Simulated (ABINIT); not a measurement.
# AlP (F-43m) in ABINIT: reference runs

Aim: a first look at AlP with PBE, on the cell as given and on a disturbed one.

Everything below comes from runs of ABINIT 10.8.3 (patched build). Logs are shortened: lines on timing, memory, paths and dates and some standing lists are left out, and cuts for length are marked. The log counts tension as positive stress, the text compression.

**Experimental background.**

From a printed reference work, data compilation, for a bulk crystal of AlP at 4.2 K: band gap 2.505 eV (indirect).

How close the calculation comes is told below.

## 1. The structure

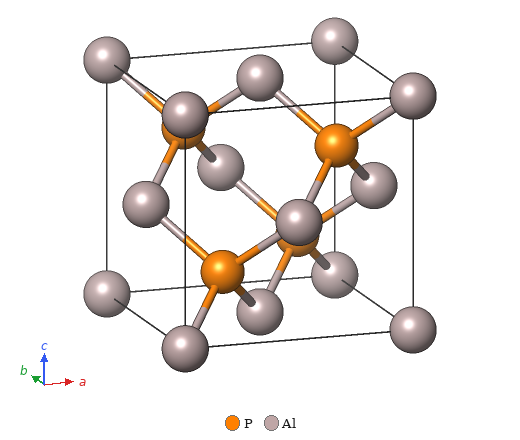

The structure, seen slightly off an axis (phosphorus orange, aluminium light grey).

## 2. Single point, PBE

Input file run.abi:

```
pp_dirpath "./"
pseudos "P.GGA_PBE-JTH.xml, Al.GGA_PBE-JTH.xml"

acell 3.8544390642 3.8544390642 3.8544390642 Angstrom
rprim
     0.0000000000     0.7071067812     0.7071067812
     0.7071067812     0.0000000000     0.7071067812
     0.7071067812     0.7071067812     0.0000000000
ntypat 2
znucl 15 13
natom 2
typat 1 2
xred
     0.7500000000     0.7500000000     0.7500000000
     0.0000000000     0.0000000000     0.0000000000

ecut 20.0
pawecutdg 40.0

kptopt 1
ngkpt 8 8 8
nshiftk 1
shiftk 0.0 0.0 0.0

ixc 11

nband 8
occopt 3
tsmear 0.05 eV

nstep 100
tolvrs 1.0e-9

iomode 3
prtwf 0
prtden 0
prteig 0
prtebands 0
```

Potentials or basis: JTH PAW PBE v2.0.

Run with:

```bash
abinit run.abi > log 2>&1
```

run.abo:

```text
.Version 10.8.3 of ABINIT
 Symmetries : space group F-4 3 m (#216); Bravais cF (face-center cubic)
================================================================================
 Values of the parameters that define the memory need of the present run
     intxc =       0    ionmov =       0      iscf =      17    lmnmax =       8
     lnmax =       4     mgfft =      30  mpssoang =       2    mqgrid =    3001
     natom =       2  nloc_mem =       2    nspden =       1   nspinor =       1
    nsppol =       1      nsym =      24    n1xccc =       1    ntypat =       2
    occopt =       3   xclevel =       2
       mpw =        1185          nfft =       27000          nkpt =          29
 PAW method is used; the additional fine FFT grid is defined by:
   mgfftf=        45    nfftf =     91125
================================================================================
================================================================================

--------------------------------------------------------------------------------
------------- Echo of variables that govern the present computation ------------
--------------------------------------------------------------------------------
 -outvars: echo values of preprocessed input variables --------
            acell      7.2838342003E+00  7.2838342003E+00  7.2838342003E+00 Bohr
              amu      3.09737620E+01  2.69815390E+01
             ecut      2.00000000E+01 Hartree
              ixc          11
         kptrlatt        8    0    0      0    8    0      0    0    8
          kptrlen      5.82706736E+01
            natom           2
            nband           8
            ngfft          30      30      30
          ngfftdg          45      45      45
             nkpt          29
            nstep         100
             nsym          24
           ntypat           2
           occopt           3
        pawecutdg      4.00000000E+01 Hartree
         pawxcdev           0
           prtden           0
        prtebands           0
           prteig           0
            prtwf           0
            rprim      0.0000000000E+00  7.0710678120E-01  7.0710678120E-01
                       7.0710678120E-01  0.0000000000E+00  7.0710678120E-01
                       7.0710678120E-01  7.0710678120E-01  0.0000000000E+00
          spgroup         216
           tolvrs      1.00000000E-09
           tsmear      1.83746611E-03 Hartree
            typat      1  2
           useylm           1
           xangst      4.0882500000E+00  4.0882500000E+00  4.0882500000E+00
                       0.0000000000E+00  0.0000000000E+00  0.0000000000E+00
            xcart      7.7256728343E+00  7.7256728343E+00  7.7256728343E+00
                       0.0000000000E+00  0.0000000000E+00  0.0000000000E+00
             xred      7.5000000000E-01  7.5000000000E-01  7.5000000000E-01
                       0.0000000000E+00  0.0000000000E+00  0.0000000000E+00
            znucl       15.00000   13.00000

================================================================================

 chkinp: Checking input parameters for consistency.

================================================================================
== DATASET  1 ==================================================================

--- !DatasetInfo
iteration_state: {dtset: 1, }
dimensions: {natom: 2, nkpt: 29, mband: 8, nsppol: 1, nspinor: 1, nspden: 1, mpw: 1185, }
cutoff_energies: {ecut:  20.0, pawecutdg:  40.0, }
electrons: {nelect:   8.00000000E+00, charge:   0.00000000E+00, occopt:   3.00000000E+00, tsmear:   1.83746611E-03, }
meta: {optdriver: 0, ionmov: 0, optcell: 0, iscf: 17, paral_kgb: 0, }
...

 Exchange-correlation functional for the present dataset will be:
  GGA: Perdew-Burke-Ernzerhof functional - ixc=11
  J.P.Perdew, K.Burke, M.Ernzerhof, PRL 77, 3865 (1996)

 Real(R)+Recip(G) space primitive vectors, cartesian coordinates (Bohr,Bohr^-1):
 R(1)=  0.0000000  5.1504486  5.1504486  G(1)= -0.0970789  0.0970789  0.0970789
 R(2)=  5.1504486  0.0000000  5.1504486  G(2)=  0.0970789 -0.0970789  0.0970789
 R(3)=  5.1504486  5.1504486  0.0000000  G(3)=  0.0970789  0.0970789 -0.0970789
 Unit cell volume ucvol=  2.7325314E+02 bohr^3
 Angles (23,13,12)=  6.00000000E+01  6.00000000E+01  6.00000000E+01 degrees

 Coarse grid specifications (used for wave-functions):

 getcut: wavevector=  0.0000  0.0000  0.0000  ngfft=  30  30  30
         ecut(hartree)=     20.000   => boxcut(ratio)=   2.04816

 Fine grid specifications (used for densities):

 getcut: wavevector=  0.0000  0.0000  0.0000  ngfft=  45  45  45
         ecut(hartree)=     40.000   => boxcut(ratio)=   2.12177

--- Pseudopotential description ------------------------------------------------
- pspini: atom type   1  psp file is ./P.GGA_PBE-JTH.xml
 Pseudopotential format is: paw10
 basis_size (lnmax)=  4 (lmn_size=  8), orbitals=   0   0   1   1
 Spheres core radius: rc_sph= 1.60765221
 Shapefunction is SIN type: shapef(r)=[sin(pi*r/rshp)/(pi*r/rshp)]**2
 Radius for shape functions =  1.60765221
 Compensation charge density is not taken into account in XC energy/potential

- pspini: atom type   2  psp file is ./Al.GGA_PBE-JTH.xml
 Pseudopotential format is: paw10
 basis_size (lnmax)=  4 (lmn_size=  8), orbitals=   0   0   1   1
 Spheres core radius: rc_sph= 1.90363307
 Shapefunction is SIN type: shapef(r)=[sin(pi*r/rshp)/(pi*r/rshp)]**2
 Radius for shape functions =  1.60786206
 Compensation charge density is not taken into account in XC energy/potential

  -2.56633171E+01                                ecore*ucvol(ha*bohr**3)
--------------------------------------------------------------------------------

[... 7 lines left out ...]

     iter   Etot(hartree)      deltaE(h)  residm     nres2
 ETOT  1  -8.8128425947852    -8.813E+00 4.296E-02 4.508E+00
 ETOT  2  -8.8177825289902    -4.940E-03 3.484E-02 6.185E-01
 ETOT  3  -8.8171725946913     6.099E-04 1.761E-03 2.807E-02
 ETOT  4  -8.8172770877462    -1.045E-04 1.705E-04 2.855E-03
 ETOT  5  -8.8173093133247    -3.223E-05 5.696E-06 1.306E-04
 ETOT  6  -8.8173094550561    -1.417E-07 8.314E-07 1.037E-05
 ETOT  7  -8.8173096402590    -1.852E-07 8.242E-08 3.648E-07
 ETOT  8  -8.8173096447062    -4.447E-09 1.193E-08 2.154E-08
 ETOT  9  -8.8173096449328    -2.267E-10 1.751E-09 3.602E-09
 ETOT 10  -8.8173096449730    -4.017E-11 3.516E-10 4.703E-10

 At SCF step   10       nres2   =  4.70E-10 < tolvrs=  1.00E-09 =>converged.

 Cartesian components of stress tensor (hartree/bohr^3)
  sigma(1 1)= -9.26125713E-05  sigma(3 2)=  0.00000000E+00
  sigma(2 2)= -9.26125713E-05  sigma(3 1)=  0.00000000E+00
  sigma(3 3)= -9.26125713E-05  sigma(2 1)=  0.00000000E+00

--- !ResultsGS
iteration_state: {dtset: 1, }
comment   : Summary of ground state results
lattice_vectors:
- [  0.0000000,   5.1504486,   5.1504486, ]
- [  5.1504486,   0.0000000,   5.1504486, ]
- [  5.1504486,   5.1504486,   0.0000000, ]
lattice_lengths: [   7.28383,    7.28383,    7.28383, ]
lattice_angles: [ 60.000,  60.000,  60.000, ] # degrees, (23, 13, 12)
lattice_volume:   2.7325314E+02
convergence: {deltae: -4.017E-11, res2:  4.703E-10, residm:  3.516E-10, diffor: null, }
etotal    :  -8.81730964E+00
entropy   :   0.00000000E+00
fermie    :   2.27875520E-01
cartesian_stress_tensor: # hartree/bohr^3
- [ -9.26125713E-05,   0.00000000E+00,   0.00000000E+00, ]
- [  0.00000000E+00,  -9.26125713E-05,   0.00000000E+00, ]
- [  0.00000000E+00,   0.00000000E+00,  -9.26125713E-05, ]
pressure_GPa:   2.7248E+00
xred      :
- [  7.5000E-01,   7.5000E-01,   7.5000E-01,  P]
- [  0.0000E+00,   0.0000E+00,   0.0000E+00, Al]
cartesian_forces: # hartree/bohr
- [ -1.63374437E-30,  -8.16872184E-31,   3.26748874E-30, ]
- [  1.63374437E-30,   8.16872184E-31,  -3.26748874E-30, ]
force_length_stats: {min:   3.74337862E-30, max:   3.74337862E-30, mean:   3.74337862E-30, }
...

 Integrated electronic density in atomic spheres:
 ------------------------------------------------
 Atom  Sphere_radius  Integrated_density
    1        1.60765          1.61561298
    2        1.90363          0.77233673

================================================================================

 ----iterations are completed or convergence reached----

 Mean square residual over all n,k,spin=   72.220E-13; max=  35.162E-11
 reduced coordinates (array xred) for    2 atoms
       0.750000000000      0.750000000000      0.750000000000
       0.000000000000      0.000000000000      0.000000000000
 rms dE/dt=  1.6113E-29; max dE/dt=  2.5244E-29; dE/dt below (all hartree)
    1      -0.000000000000     -0.000000000000      0.000000000000
    2       0.000000000000      0.000000000000      0.000000000000

 cartesian coordinates (angstrom) at end:
    1      4.08825000002700     4.08825000002700     4.08825000002700
    2      0.00000000000000     0.00000000000000     0.00000000000000

 cartesian forces (hartree/bohr) at end:
    1     -0.00000000000000    -0.00000000000000     0.00000000000000
    2      0.00000000000000     0.00000000000000    -0.00000000000000
 frms,max,avg= 2.1612407E-30 3.2674887E-30   0.000E+00  0.000E+00  0.000E+00 h/b

 cartesian forces (eV/Angstrom) at end:
    1     -0.00000000000000    -0.00000000000000     0.00000000000000
    2      0.00000000000000     0.00000000000000    -0.00000000000000
 frms,max,avg= 1.1113546E-28 1.6802103E-28   0.000E+00  0.000E+00  0.000E+00 e/A
 length scales=  7.283834200338  7.283834200338  7.283834200338 bohr
              =  3.854439064200  3.854439064200  3.854439064200 angstroms
 Fermi (or HOMO) energy (hartree) =   0.22788   Average Vxc (hartree)=  -0.33516
 Eigenvalues (hartree) for nkpt=  29  k points:
 kpt#   1, nband=  8, wtk=  0.00195, kpt=  0.0000  0.0000  0.0000 (reduced coord)
  -0.22532    0.19869    0.19869    0.19869    0.32144    0.36647    0.36647    0.36647
      occupation numbers for kpt#   1
   2.00000    2.00000    2.00000    2.00000    0.00000    0.00000    0.00000    0.00000
 prteigrs : prtvol=0 or 1, do not print more k-points.

--- !EnergyTerms
iteration_state     : {dtset: 1, }
comment             : Components of total free energy in Hartree
kinetic             :  3.38229124836066E+00
hartree             :  9.17946687962629E-01
xc                  : -3.33864330362597E+00
Ewald energy        : -8.73435525359479E+00
psp_core            : -9.39177400540378E-02
local_psp           : -3.47251416752436E+00
PAW spherical_terms :  2.52188021908512E+00
internal            : -8.81731230939076E+00
'-kT*entropy'       : -1.39968891434170E-10
total_energy        : -8.81731230953073E+00
total_energy_eV     : -2.39931290906083E+02
...

--- !EnergyTermsDC
iteration_state     : {dtset: 1, }
comment             : '"Double-counting" decomposition of free energy'
band_energy         :  2.78942235717412E-01
Ewald energy        : -8.73435525359479E+00
psp_core            : -9.39177400540378E-02
xc_dc               : -7.30972471068910E-01
PAW spherical_terms :  4.62993584167305E-01
internal            : -8.81730964483303E+00
'-kT*entropy'       : -1.39968891434170E-10
total_energy_dc     : -8.81730964497299E+00
total_energy_dc_eV  : -2.39931218399774E+02
...

--- !EnergyTermsWithPAWCore
iteration_state     : {dtset: 1, }
comment             : 'Components of total free energy, including PAW core contributions'
Total energy        : -5.84967077990505E+02
Total energy DC     : -5.84967075325947E+02
Total energy (eV)   : -1.59177651003825E+04
Total energy DC (eV): -1.59177650278762E+04
...

 Cartesian components of stress tensor (hartree/bohr^3)
  sigma(1 1)= -9.26125713E-05  sigma(3 2)=  0.00000000E+00
  sigma(2 2)= -9.26125713E-05  sigma(3 1)=  0.00000000E+00
  sigma(3 3)= -9.26125713E-05  sigma(2 1)=  0.00000000E+00

-Cartesian components of stress tensor (GPa)         [Pressure=  2.7248E+00 GPa]
- sigma(1 1)= -2.72475592E+00  sigma(3 2)=  0.00000000E+00
- sigma(2 2)= -2.72475592E+00  sigma(3 1)=  0.00000000E+00
- sigma(3 3)= -2.72475592E+00  sigma(2 1)=  0.00000000E+00

== END DATASET(S) ==============================================================
================================================================================

 -outvars: echo values of variables after computation  --------
            acell      7.2838342003E+00  7.2838342003E+00  7.2838342003E+00 Bohr
           etotal     -8.8173096450E+00
            fcart     -1.6337443682E-30 -8.1687218410E-31  3.2674887364E-30
                       1.6337443682E-30  8.1687218410E-31 -3.2674887364E-30
            rprim      0.0000000000E+00  7.0710678120E-01  7.0710678120E-01
                       7.0710678120E-01  0.0000000000E+00  7.0710678120E-01
                       7.0710678120E-01  7.0710678120E-01  0.0000000000E+00
           strten     -9.2612571285E-05 -9.2612571285E-05 -9.2612571285E-05
                       0.0000000000E+00  0.0000000000E+00  0.0000000000E+00
           xangst      4.0882500000E+00  4.0882500000E+00  4.0882500000E+00
                       0.0000000000E+00  0.0000000000E+00  0.0000000000E+00
             xred      7.5000000000E-01  7.5000000000E-01  7.5000000000E-01
                       0.0000000000E+00  0.0000000000E+00  0.0000000000E+00
 Calculation completed.
```

It took 9.1 s on 1 thread of Arm Neoverse V1, shared host; peak memory 0.09 GiB.

What came out:

* Free energy: -239.9312 eV
* Pressure: 2.7 GPa
* Band gap on the k mesh: 1.57 eV, indirect (least direct gap 3.34 eV)
* Valence electrons inside the program's atomic spheres: P 1.62; Al 0.77

## 3. Single point, PBE

Input file run.py:

```python
import json, os
import numpy as np
from ase.units import GPa
from ase.calculators.abinit import Abinit, AbinitProfile
from ase import Atoms

atoms = Atoms(['P', 'Al'],
              cell=[[0.0, 2.7255, 2.7255], [2.7255, 0.0, 2.7255], [2.7255, 2.7255, 0.0]],
              scaled_positions=[[0.75, 0.75, 0.75], [0.0, 0.0, 0.0]],
              pbc=True)

profile = AbinitProfile(command='abinit', pp_paths=[os.path.abspath('pseudos')])
params = dict(
    pps='pawxml', xc='PBE',
    ecut=544.2277,
    pawecutdg=1088.4554,
    kptopt=1,
    ngkpt=[8, 8, 8],
    nshiftk=1,
    shiftk=[0.0, 0.0, 0.0],
    ixc=11,
    nband=8,
    occopt=3,
    tsmear=0.05,
    nstep=100,
    tolvrs=1e-09,
    prtwf=0,
    prtden=0,
)

atoms.calc = Abinit(profile=profile, directory='run', **params)
energy = atoms.get_potential_energy()
forces = atoms.get_forces()
stress = atoms.get_stress()
print(f'energy {energy:.6f} eV')
print('forces (eV/A)')
print(np.round(forces, 5))
print('stress (GPa, Voigt, tension positive)', np.round(stress / GPa, 4))
json.dump(dict(energy=energy, forces=forces.tolist(), stress=stress.tolist(), cell=atoms.cell.tolist(), frac=atoms.get_scaled_positions(wrap=False).tolist()), open('results.json', 'w'))
```

Potentials or basis: JTH PAW PBE v2.0.

Run with:

```bash
python run.py
```

Run time: 9.7 s. Hardware: 1 thread of Arm Neoverse V1, shared host; peak memory 0.09 GiB.

The run converged. Its results:

| Item | Value |
| --- | --- |
| Free energy | -239.9312 eV |
| Pressure | 2.7 GPa |
| Band gap on the k mesh | 1.57 eV, indirect (least direct gap 3.34 eV) |
| Valence electrons inside the program's atomic spheres | P 1.62; Al 0.77 |

Levels at points of the mesh, in eV from the valence-band top:
| k point | band 2 | band 3 | band 4 | band 5 | band 6 | band 7 |
| --- | --- | --- | --- | --- | --- | --- |
| (0.00, 0.00, 0.00) | 0.00 | 0.00 | 0.00 | 3.34 | 4.57 | 4.57 |
| (0.50, 0.00, 0.00) | -5.55 | -0.77 | -0.77 | 2.83 | 4.82 | 4.82 |
| (0.50, 0.50, 0.00) | -5.33 | -2.12 | -2.12 | 1.57 | 2.47 | 11.11 |

(Part 1 of 2 ends here.)
